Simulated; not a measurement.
**A series of single points on AlN**

System: AlN (Fm-3m, 2 atoms in the cell).
Method: DFT PBE, scalar-relativistic, plane waves, PAW, no spin polarisation.

The 9 runs differ only in the geometry, by an even scaling of the cell at fixed fractional positions. The structure derives from a Materials Project entry.

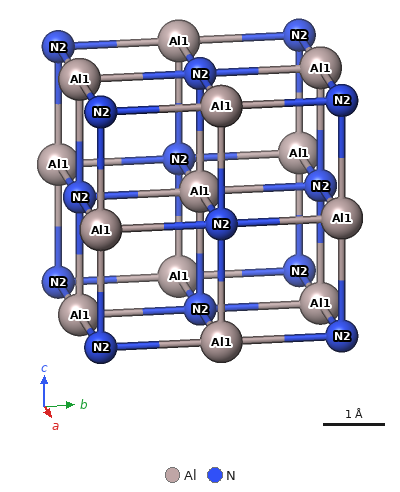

Figure 1. The structure of run 5 (ball-and-stick view of the cell 4 times as large as that of the calculation, set on its symmetry axes, seen slightly off an axis; atoms are numbered from 1 in the order of the input).

## Input of run 5
```yaml
crystal:
  lattice:
    - [0.0, 2.0102868906, 2.0102868906]
    - [2.0102868906, 0.0, 2.0102868906]
    - [2.0102868906, 2.0102868906, 0.0]
  atoms:
    - { symbol: Al, position: [0.5, 0.5, 0.5] }
    - { symbol: "N", position: [0.0, 0.0, 0.0] }
basis:
  ecutwfc: 420
kpoints:
  mp_grid: { grid: [10, 10, 10] }
hamiltonian:
  xc: pbe
scf:
  occupations: { method: gaussian, width: 0.02 }
output:
  forces: true
  stress: true
  eigenvalues: true
```

Command:
```bash
dft run input.yaml --threads 1 --pin off --max-ram 1331MiB --backend cpu --events-out ev --progress --plain --runs-dir out
```

Run 2 differs from it as follows:
```diff
-    - [0.0, 2.0102868906, 2.0102868906]
-    - [2.0102868906, 0.0, 2.0102868906]
-    - [2.0102868906, 2.0102868906, 0.0]
+    - [0.0, 1.9756187039, 1.9756187039]
+    - [1.9756187039, 0.0, 1.9756187039]
+    - [1.9756187039, 1.9756187039, 0.0]
```

## Results, with one run withheld

```csv
run,volume per atom (Å³),"free energy per atom, from the lowest run given (meV)",pressure (GPa),gap on the mesh (eV)
1,7.699,57.04,27.39,5.16
2,7.711,?,?,?
3,7.847,34.75,20.84,5.14
4,7.974,20.26,15.66,4.98
5,8.124,8.30,10.05,4.79
6,8.236,2.63,6.17,4.66
7,8.538,0.00,−3.11,4.32
8,9.134,39.27,−17.17,3.70
9,9.166,42.69,−17.78,3.67
```

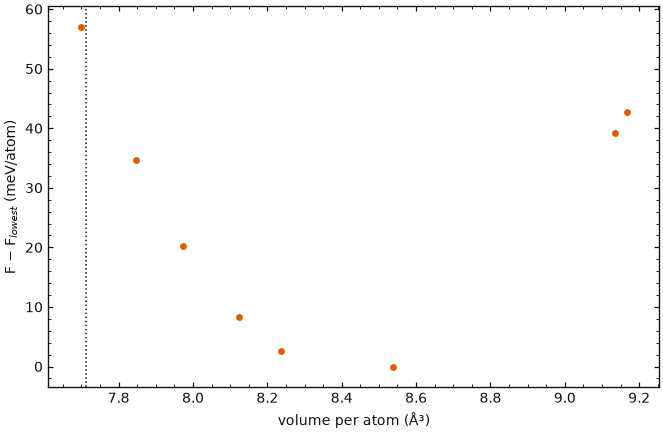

Figure 2. Free energy per atom of the runs given; the dotted line marks run 2.

Fit the runs given and predict run 2.

A cubic polynomial in V^(−2/3) (the Birch–Murnaghan form), fitted to the 8 runs given, misses them by at most 0.04 meV per atom. With x = V^(−2/3) − 0.24368 Å⁻², it reads F = 0.27138 + 1158.4 x + 2.5585e+05 x² + 30127 x³ (meV per atom). At run 2 it gives 55.00 meV per atom, and the run itself gives 54.95. The slope of the fit gives a pressure −dF/dV of 26.91 GPa there, and the run prints 26.83 GPa. The two needn't agree exactly: the fit is approximate, and the printed stress carries an error of its own. The fit has its minimum at 8.430 Å³ per atom, where V d²F/dV² gives 252 GPa: the bulk modulus at this level, since symmetry fixes the shape and the positions. The gap on the mesh lies between 3.67 eV (run 9) and 5.16 eV (run 2); run 2 has 5.16 eV. These are gaps of this functional on this mesh, which can miss the band edges; they aren't the measured gap.

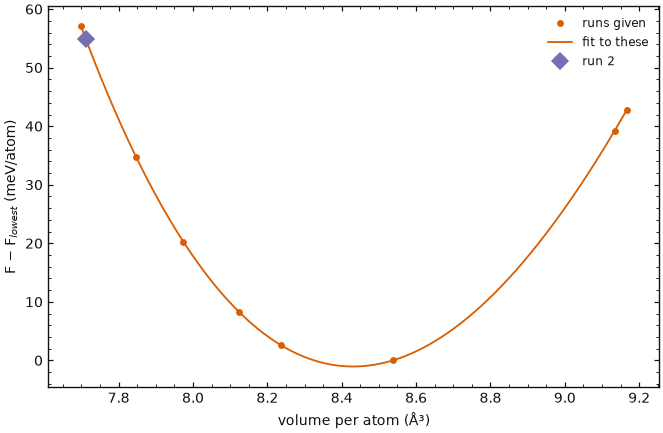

Figure 3. The fit and the withheld run.

## Output, shortened to warnings, some set-up lines, iterations and results (run 2)
```
Basis set: ecut = 420 eV, 307 PW (Γ), exchange–correlation on 40×40×40 points (8 copies of the dense FFT grid, shifted against one another)
Symmetry: 48 space group operations
k-points: 47 of 1000
Initial density: superposition of atomic densities (neutral atoms: chi_scale 0, normalization atom), corrected by the library's trained network
[...]
SCF iter   1: F=—  HF=-923.804658 eV  |F-HF|=—  |Δ(HF+E_count)|=         —  Δρ=2.10e-3  dr2=4.86e-4  ethr=1.77e-3  ⟨swp⟩=5.0  Hψ=2646  notcnv=0
SCF iter   2: F=—  HF=-923.804621 eV  |F-HF|=—  |Δ(HF+E_count)|=   3.67e-5  Δρ=9.70e-4  dr2=5.06e-5  ethr=6.08e-6  ⟨swp⟩=2.7  Hψ=1084  notcnv=0
SCF iter   3: F=—  HF=-923.804678 eV  |F-HF|=—  |Δ(HF+E_count)|=   5.76e-5  Δρ=4.22e-4  dr2=7.16e-6  ethr=6.33e-7  ⟨swp⟩=2.1  Hψ=509  notcnv=0
SCF iter   4: F=—  HF=-923.804697 eV  |F-HF|=—  |Δ(HF+E_count)|=   1.82e-5  Δρ=1.38e-4  dr2=7.59e-7  ethr=8.95e-8  ⟨swp⟩=2.0  Hψ=564  notcnv=0
SCF iter   5: F=-923.804699 eV  HF=-923.804699 eV  |F-HF|=4.88e-8  |Δ(HF+E_count)|=   1.99e-6  Δρ=2.30e-5  dr2=2.15e-8  ethr=9.49e-9  ⟨swp⟩=2.5  Hψ=590  notcnv=0
SCF iter   6: F=-923.804699 eV  HF=-923.804699 eV  |F-HF|=3.06e-10  |Δ(HF+E_count)|=   5.07e-8  Δρ=1.98e-6  dr2=1.66e-10  ethr=2.69e-10  ⟨swp⟩=1.4  Hψ=1359  notcnv=0
SCF 1 converged in 6 iterations: F = -923.804699 eV  dr2 = 1.66e-10
SCF converged after 6 iterations
Free energy (F): -923.804699 eV
Harris-Foulkes:  -923.804699 eV  (|F-HF|=3.06e-10)
Internal energy: -923.804699 eV  (E = F + TS)
E sigma→0 (E₀):  -923.804699 eV
Fermi energy:    14.828627 eV
--- Per-component energies (eV) ---
  E_band       = 44.885415
  E_kinetic    = 166.695597
  E_local      = -162.410661  (includes V_loc(G=0)·N_el)
  E_nonlocal   = 54.878994
  E_hartree    = 60.252460
  E_xc         = -104.245538
  E_vxc        = -111.279726  (∫ρ·V_xc dr)
  E_paw        = -595.355924  (= ΣΔE_a)
  E_vpaw       = -23.503857  (= ΣTr[D̂ρ^β])
  E_aug_tail   = 0.000098  (compensation charges beyond the density's cutoff)
  E_ewald      = -343.619725
  E_smearing   = -0.000000  (= −TS)
  E_closure    = 0.000000  (closes the sum)
  Σ components = -923.804699   (vs F -923.804699, Δ=0.00e0)
--- Forces (eV/Å), atoms counted from 1 ---
  atom   1  Al     0.00000000    -0.00000000     0.00000000
  atom   2  N     -0.00000000     0.00000000     0.00000000
  max |Σ_I F_I| component: 2.47e-31 eV/Å
--- Stress (GPa, compression-positive) ---
       26.830950      -0.000000      -0.000000
        0.000000      26.830950      -0.000000
       -0.000000      -0.000000      26.830950
  P = ⅓ Tr σ = 26.8310 GPa (268.310 kbar)
```

Time and hardware: 9 timed runs behind this (PBE single point; inputs of 2 atoms) took 1.3 to 1.8 s of wall time each (median 1.5 s), on one thread (processor not recorded). The program was a development build.
